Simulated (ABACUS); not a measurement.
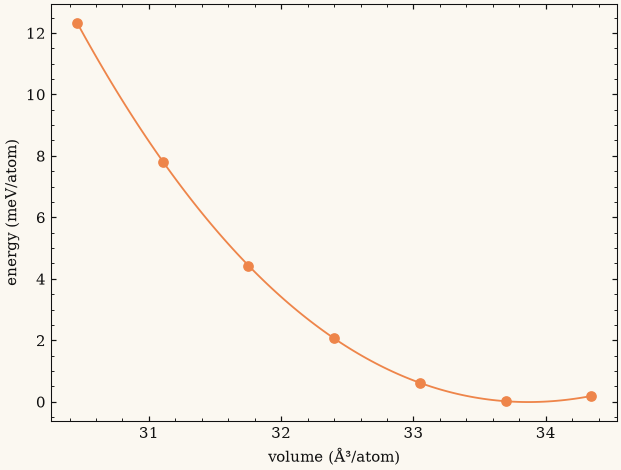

The plot gives the computed energy against volume for CsH, space group Fm-3m (No. 225).

Structure:
```
CELL_PARAMETERS angstrom
0.00000 3.18800 3.18800
3.18800 0.00000 3.18800
3.18800 3.18800 0.00000
ATOMIC_POSITIONS crystal
Cs 0.00000 0.00000 0.00000
H 0.50000 0.50000 0.50000
```

Method: DFT in plane waves or numerical atomic orbitals with pseudopotentials, no spin polarisation; energies at scaled volumes of the given cell, shape and fractions fixed, counted from the fit's minimum, third-order Birch-Murnaghan fit (ABACUS 3.10.1). Level: PBE.

- k mesh: 7×7×7
- occupations: Fermi–Dirac
- smearing width: 0.05 eV
- potentials: PseudoDojo NC SR 0.4.1 PBE standard
- wave cutoff: 1361 eV
- density cutoff: 5442 eV
- program settings: basis DZP

This calculation gives: equilibrium volume 33.87 Å³/atom and bulk modulus 9.7 GPa.

Now H is replaced by Br on all its sites, which gives CsBr in the same structure. The second calculation uses k mesh 6×6×6. What happens?

The equilibrium volume rises from 33.87 to 50.81 Å³/atom (+50 %) and the bulk modulus rises from 9.7 to 11.0 GPa (+13 %).

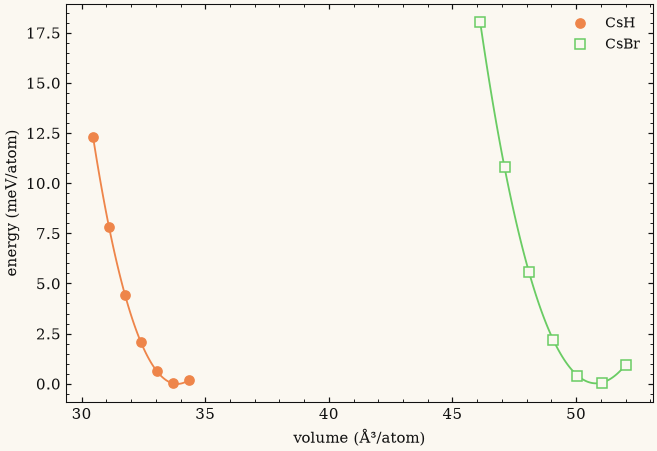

The two results together.

For both, limits of the calculation: home made orbitals.

V0 and the bulk modulus come from third-order Birch–Murnaghan fits.

Time and hardware: 16 timed runs behind this (PBE equation of state; inputs of 2 atoms) took 5.5 to 52 s of wall time each (median 6.9 s), on 4 MPI ranks of Intel Xeon at 2.6 GHz (Ice Lake). Launch command: `OMP_NUM_THREADS=1 mpirun -np 4 abacus > log`. The hosts were shared with other jobs.
